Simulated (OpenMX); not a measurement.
# Energy of GeSe along an even scaling of the cell

System: GeSe (Fm-3m, 2 atoms in the cell).
Method: Kohn-Sham DFT of a periodic cell, PBE, OpenMX 2013 PBE set, no spin polarisation (OpenMX 3.8.5).

The 7 runs differ only in the geometry, by an even scaling of the cell at fixed fractional positions. The structure derives from a Materials Project entry.

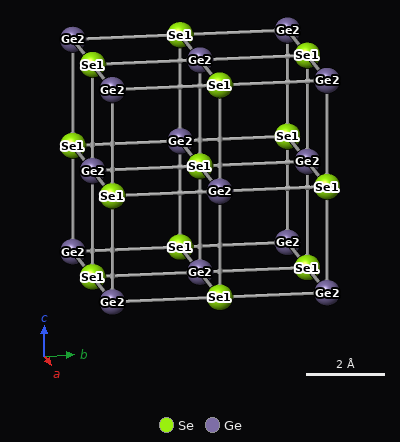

Figure 1. The structure of run 4 (ball-and-stick view of the cell 4 times as large as that of the calculation, set on its symmetry axes, seen slightly off an axis; atoms are numbered from 1 in the order of the input).

### Input of run 4
```
System.CurrrentDirectory             ./
System.Name                          GeSe
DATA.PATH                            ./DFT_DATA13
level.of.stdout                      1
level.of.fileout                     0
Species.Number                       2
<Definition.of.Atomic.Species
  Se  Se7.0-s3p2d2           Se_PBE13
  Ge  Ge7.0-s3p2d2           Ge_PBE13
Definition.of.Atomic.Species>

Atoms.Number                         2
Atoms.SpeciesAndCoordinates.Unit     FRAC
<Atoms.SpeciesAndCoordinates
    1  Se    0.5000000000    0.5000000000    0.5000000000   3.000  3.000
    2  Ge    0.0000000000    0.0000000000    0.0000000000   2.000  2.000
Atoms.SpeciesAndCoordinates>

Atoms.UnitVectors.Unit               Ang
<Atoms.UnitVectors
     0.0000000000    2.8084536552    2.8084536552
     2.8084536552    0.0000000000    2.8084536552
     2.8084536552    2.8084536552    0.0000000000
Atoms.UnitVectors>

scf.XcType                           GGA-PBE
scf.SpinPolarization                 off
scf.ElectronicTemperature            580.226
scf.energycutoff                     260.0
scf.maxIter                          100
scf.EigenvalueSolver                 band
scf.Kgrid                            9 9 9
scf.Mixing.Type                      rmm-diisk
scf.Init.Mixing.Weight               0.05
scf.Min.Mixing.Weight                0.001
scf.Max.Mixing.Weight                0.3
scf.Mixing.History                   25
scf.Mixing.StartPulay                8
scf.criterion                        1.0e-8
scf.stress.tensor                    on
MD.Type                              nomd
```

Command:
```bash
openmx GeSe.dat -nt 1 > GeSe.std
```

Run 5 has the same physical settings and fractional positions; its lattice vectors (Å) are:
```
   0.000000    2.827053    2.827053
   2.827053    0.000000    2.827053
   2.827053    2.827053    0.000000
```

### Results, with one run withheld

```tsv
run	volume per atom (Å³)	free energy per atom, from the lowest run given (meV)	gap on the mesh (eV)
1	20.822	41.51	0.68
2	21.265	24.87	0.69
3	21.708	12.81	0.69
4	22.151	5.02	0.67
5	22.594	?	?
6	23.037	0.00	0.65
7	23.481	2.35	0.65
```

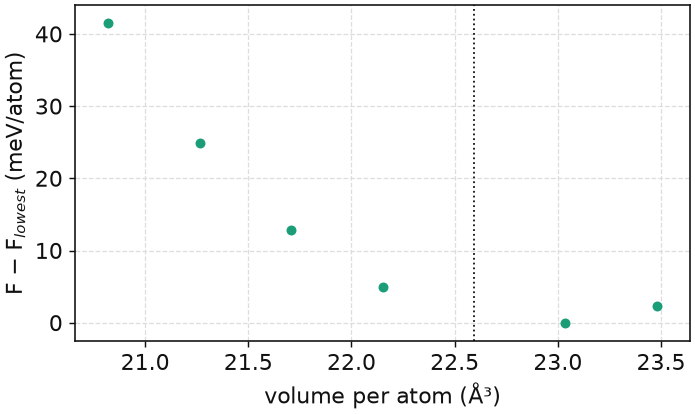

Figure 2. Free energy per atom of the runs given; the dotted line marks run 5.

What should run 5 give?

A cubic polynomial in V^(−2/3) (the Birch–Murnaghan form), fitted to the 6 runs given, misses them by at most 0.06 meV per atom. With x = V^(−2/3) − 0.12719 Å⁻², it reads F = 6.484 + 4022.3 x + 6.1978e+05 x² + 6.1895e+05 x³ (meV per atom). At run 5 it gives 0.81 meV per atom, and the run itself gives 0.86. The fit has its minimum at 22.921 Å³ per atom, where V d²F/dV² gives 58.6 GPa: the bulk modulus at this level, since symmetry fixes the shape and the positions. The gap on the mesh lies between 0.65 eV (run 7) and 0.69 eV (run 2); run 5 has 0.66 eV. These are gaps of this functional on this mesh, which can miss the band edges; they aren't the measured gap.

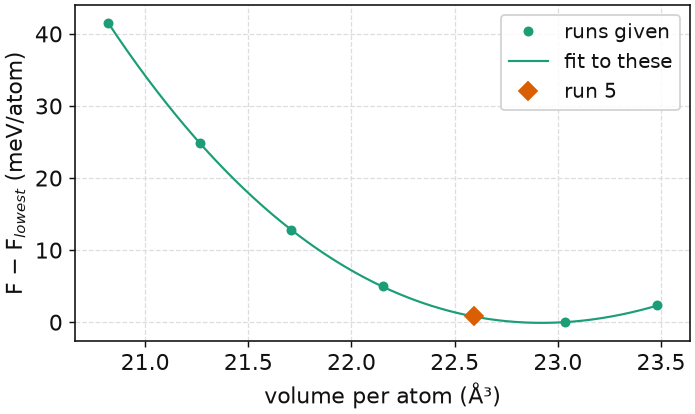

Figure 3. The fit and the withheld run.

### Some lines of the output (run 5)
```
[...]
  Cell_Volume =    304.949874899075 (Bohr^3)
        Total energy (Hartree) at MD = 1
   kloop=0
   kloop=1
   kloop=364
```

Notes: With a small basis of atomic orbitals these values can differ much from converged plane-wave results.

Time and hardware: 7 timed runs behind this (PBE single point; inputs of 2 atoms) took 53 to 59 s of wall time each (median 55 s), on one thread of Arm Neoverse V1. The hosts were shared, so the times are rough.
